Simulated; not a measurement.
**HCl: single-point calculation**

- system: HCl (4 atoms in the cell)
- method: DFT PBE+D3(BJ), scalar-relativistic, plane waves, PAW, no spin polarisation

The structure derives from an entry of the Crystallography Open Database. Figures and captions count atoms from 1; the log counts them from 0 in places.

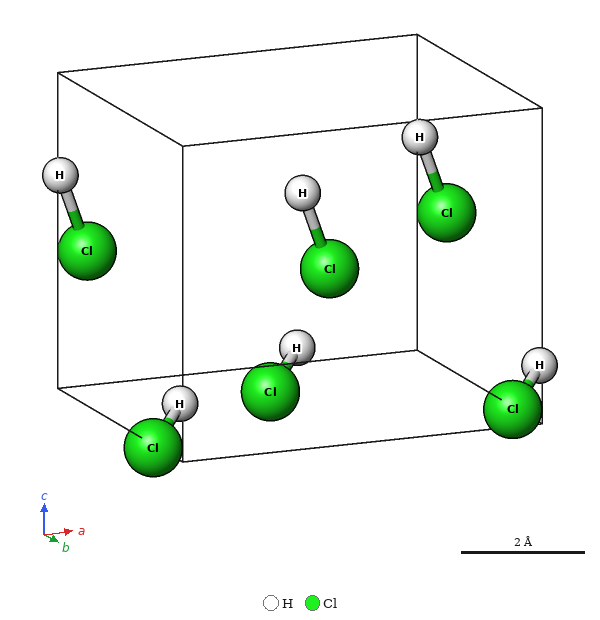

Figure 1. The structure (ball-and-stick view of the cell 2 times as large as that of the calculation, set on its symmetry axes, seen at an oblique angle).

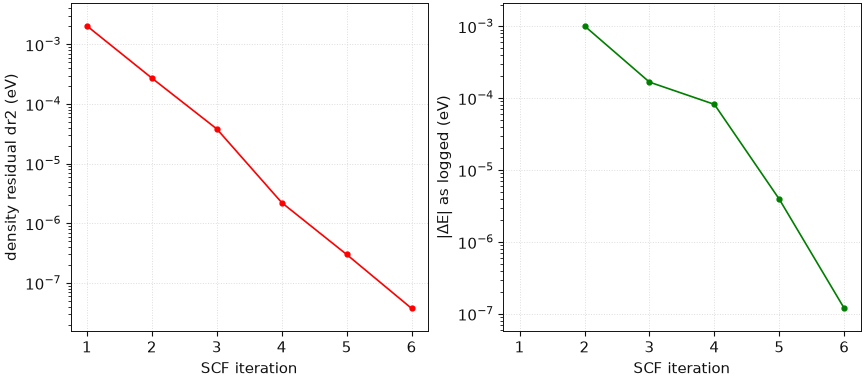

Figure 2. Convergence of the self-consistent field: density residual dr2 and size of the energy change against the SCF iteration. The residual falls at every step.

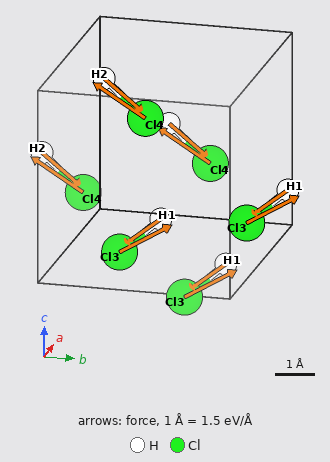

Figure 3. Forces on the atoms as orange arrows (ball-and-stick view of the cell 2 times as large as that of the calculation, set on its symmetry axes, seen at an oblique angle; atoms are numbered from 1 in the order of the input). The largest act on Cl3, Cl4 (2.53 eV/Å); H1, H2 (2.12 eV/Å). The geometry is not a stationary point of this energy.

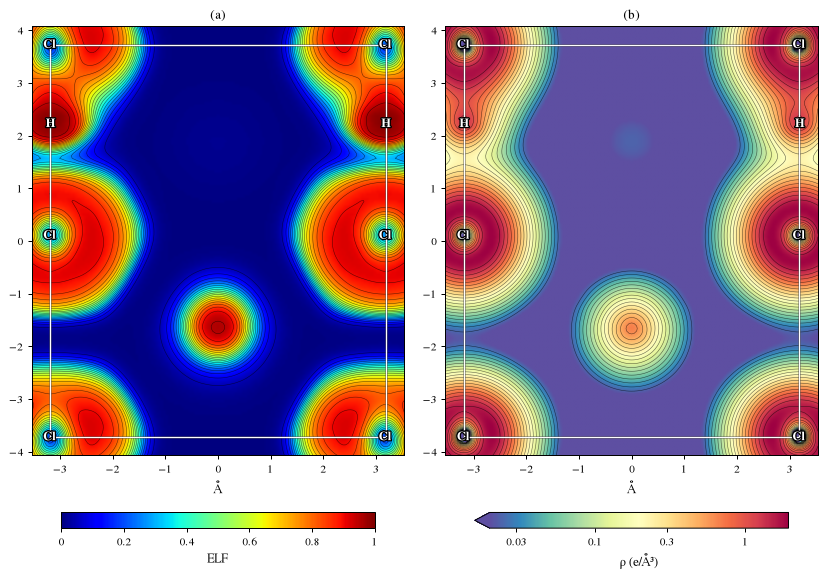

Figure 4. (a) ELF; (b) valence charge density (pseudo) on the (011) plane of the conventional cell. Atoms in the plane: H and Cl. Cl–H (1.51 Å): the density is about 1.4 e/Å³ at the midpoint, with its minimum of 1 e/Å³ about 1.1 Å from Cl; the ELF climbs to about 1 towards the hydrogen, as it does in any bond to H. Away from the nuclei the density in this plane falls to 0.004 e/Å³ at its lowest. In a PAW calculation such maps are meaningful between the atoms, not at the nuclei.

The input and output of the run follow.

Input file:
```yaml
crystal:
  lattice:
    - [3.1850884308, -2.606584232, 0.0]
    - [3.1850884308, 2.606584232, 0.0]
    - [0.0, 0.0, 5.3187580624]
  atoms:
    - { symbol: H, position: [0.9782748612, 0.0217251388, 0.8202474225] }
    - { symbol: H, position: [0.0217251388, 0.9782748612, 0.3202474225] }
    - { symbol: Cl, position: [0.7637598361, 0.2362401639, 0.0097525775] }
    - { symbol: Cl, position: [0.2362401639, 0.7637598361, 0.5097525775] }
basis:
  ecutwfc: 520.0
kpoints:
  mp_grid: { grid: [6, 6, 6] }
hamiltonian:
  xc: pbe
  dispersion: d3bj
scf:
  occupations: { method: gaussian, width: 0.05 }
output:
  forces: true
  stress: true
  eigenvalues: true
  write_density: true
  write_potential: true
  elf: true
  volumetric_format: npy
```

Launched with:
```bash
dft run input.yaml --threads 1 --pin off --max-ram 2048MiB --backend cpu --events-out ev --progress --plain --runs-dir out
```

Log:
```
Engine: dft, aarch64-unknown-linux-gnu
Pseudopotentials: kind: paw
Pseudopotential: H, paw, valence charge 1, recommended cutoff 420 eV (normal), H.paw
Pseudopotential: Cl, paw, valence charge 7, recommended cutoff 420 eV (normal), Cl.paw
Functional definition: PBE
  parameter kappa = 0.804
  parameter beta = 0.06672455060314922
  exchange = pbe_x(kappa = kappa, mu = beta*pi^2/3)
  correlation = pbe_c(beta = beta)
Crystal: 4 atoms, lattice volume = 88.315 Å³
Basis set: ecut = 520 eV, 2397 PW (Γ), exchange–correlation on 64×64×80 points (8 copies of the dense FFT grid, shifted against one another)
Bands: 12, of which v1, the nominal top of the filled ones, is band 8 counted from 1 (7 counted from 0)
Symmetry: 4 space group operations
Space group: Cmc21 (ITA 36), of the structure as read, at distance tolerance 4.5e-5 Å
k-points: 52 of 216 (time reversal used)
Non-local potential: H, projectors of the file, l = 0: 2, l = 1: 1
Non-local potential: Cl, projectors of the file, l = 0: 2, l = 1: 2, l = 2: 2
PAW form: soft (Blöchl's): semilocal exchange-correlation on the pseudo side does not see the compensation charge
PAW one-centre angular grid: H, 110 points (default); XC on 64 Gauss nodes
PAW one-centre angular grid: Cl, 110 points (default); XC on 64 Gauss nodes
Initial density: superposition of atomic densities (neutral atoms: chi_scale 0, normalization atom), corrected by the library's trained network
Initial wavefunctions: pseudopotential atomic-orbital guess
Functional: x = pbe(κ = 0.804, μ = 0.2195149727645171), c = pbe(β = 0.06672455060314922)
SCF iter   1: F=—  HF=-2192.506634 eV  |F-HF|=—  |Δ(HF+E_count)|=         —  Δρ=1.97e-3  dr2=2.04e-3  ethr=1.77e-3  ⟨swp⟩=6.3  Hψ=4273  notcnv=0
preconditioner: auto → none  [insulator: Δε(μ)=4.943 eV  Ē_g=12.251 eV  σ=0.050 eV  W_gap=1.00  n_scr=16 (ndim 8)  ℏωp=15.8 eV  f_vac=0.084  D(μ)=0.00/eV (n_scr^D=0)  ε∞_Penn≈2.7]
SCF iter   2: F=—  HF=-2192.505628 eV  |F-HF|=—  |Δ(HF+E_count)|=   1.01e-3  Δρ=7.22e-4  dr2=2.72e-4  ethr=1.27e-5  ⟨swp⟩=2.9  Hψ=1447  notcnv=0
SCF iter   3: F=—  HF=-2192.505795 eV  |F-HF|=—  |Δ(HF+E_count)|=   1.67e-4  Δρ=3.39e-4  dr2=3.82e-5  ethr=1.70e-6  ⟨swp⟩=2.0  Hψ=1000  notcnv=0
SCF iter   4: F=—  HF=-2192.505877 eV  |F-HF|=—  |Δ(HF+E_count)|=   8.19e-5  Δρ=7.65e-5  dr2=2.22e-6  ethr=2.39e-7  ⟨swp⟩=2.5  Hψ=1088  notcnv=0
SCF iter   5: F=—  HF=-2192.505881 eV  |F-HF|=—  |Δ(HF+E_count)|=   3.92e-6  Δρ=2.40e-5  dr2=3.00e-7  ethr=1.39e-8  ⟨swp⟩=2.0  Hψ=943  notcnv=0
SCF iter   6: F=-2192.505881 eV  HF=-2192.505881 eV  |F-HF|=1.64e-8  |Δ(HF+E_count)|=   1.19e-7  Δρ=5.73e-6  dr2=3.74e-8  ethr=6.25e-10  ⟨swp⟩=9.2  Hψ=4667  notcnv=0
SCF 1 converged in 6 iterations: F = -2192.505881 eV  dr2 = 3.74e-8
  greatest PAW one-centre occupation: 0.907 electrons in one spin orbital (limit 2), on the Cl atom at site 3 (counted from 0), in its partial waves of l = 0
SCF converged after 6 iterations
Free energy (F): -2192.505881 eV
Harris-Foulkes:  -2192.505881 eV  (|F-HF|=1.64e-8)
Internal energy: -2192.505881 eV  (E = F + TS)
E sigma→0 (E₀):  -2192.505881 eV
Fermi energy:    0.168498 eV
--- Per-component energies (eV) ---
  E_band       = -108.796077
  E_kinetic    = 339.558128
  E_local      = -658.603553  (includes V_loc(G=0)·N_el)
  E_nonlocal   = 59.358761
  E_hartree    = 203.506024
  E_xc         = -228.125529
  E_vxc        = -261.794580  (∫ρ·V_xc dr)
  E_paw        = -1318.996332  (= ΣΔE_a)
  E_vpaw       = 5.672577  (= ΣTr[D̂ρ^β])
  E_aug_tail   = -0.000392  (compensation charges beyond the density's cutoff)
  E_ewald      = -588.913891
  E_disp       = -0.289096  (pairwise vdW)
  E_smearing   = -0.000000  (= −TS)
  E_closure    = 0.000000  (closes the sum)
  Σ components = -2192.505881   (vs F -2192.505881, Δ=0.00e0)
--- Forces (eV/Å), atoms counted from 1 ---
  atom   1  H      0.00000000     1.65401204     1.32010967
  atom   2  H      0.00000000    -1.65401204     1.32010967
  atom   3  Cl     0.00000000    -2.15862813    -1.32016172
  atom   4  Cl     0.00000000     2.15862813    -1.32016172
  max |Σ_I F_I| component: 1.04e-4 eV/Å
--- Stress (GPa, compression-positive) ---
       -0.349882       0.000000      -0.000000
        0.000000      -9.314732      -0.000000
       -0.000000      -0.000000      -8.594855
  P = ⅓ Tr σ = -6.0865 GPa (-60.865 kbar)
--- Band table (eV; the first three rows and the last of 52) ---
  k-point 0: bands = ["-15.8502", "-15.1834", "-6.3590", "-5.5745", "-2.8112", "-2.6326", "-2.5269", "-2.3077", "2.6447", "3.7088", "5.8729", "7.2810"]
  k-point 1: bands = ["-15.8092", "-15.2324", "-6.2854", "-5.5932", "-2.8688", "-2.7523", "-2.5110", "-2.3211", "2.9444", "3.8361", "6.0361", "7.3427"]
  k-point 2: bands = ["-15.6949", "-15.3625", "-6.0917", "-5.6756", "-2.9914", "-2.9657", "-2.4685", "-2.3586", "3.6363", "4.1311", "6.3198", "6.9138"]
  k-point 51: bands = ["-15.4154", "-15.4154", "-5.9881", "-5.9881", "-3.1490", "-3.1490", "-3.1389", "-3.1389", "4.0747", "4.0747", "7.4887", "7.4887"]
```

Key numbers:

- outcome: converged
- space group (tolerance 0.01 Å): Cmc2₁ (36)
- electrons treated: 16
- free energy: −2192.5059 eV
- Fermi energy: 0.168 eV
- gap on the k-point mesh: 4.95 eV
- pressure: −6.09 GPa
- largest force (length of the vector): 2.530 eV/Å
- hardware: 1 thread of Arm Neoverse V1, 24 GiB of memory available, shared host
- wall time: 9.2 s
- peak memory: 0.38 GiB
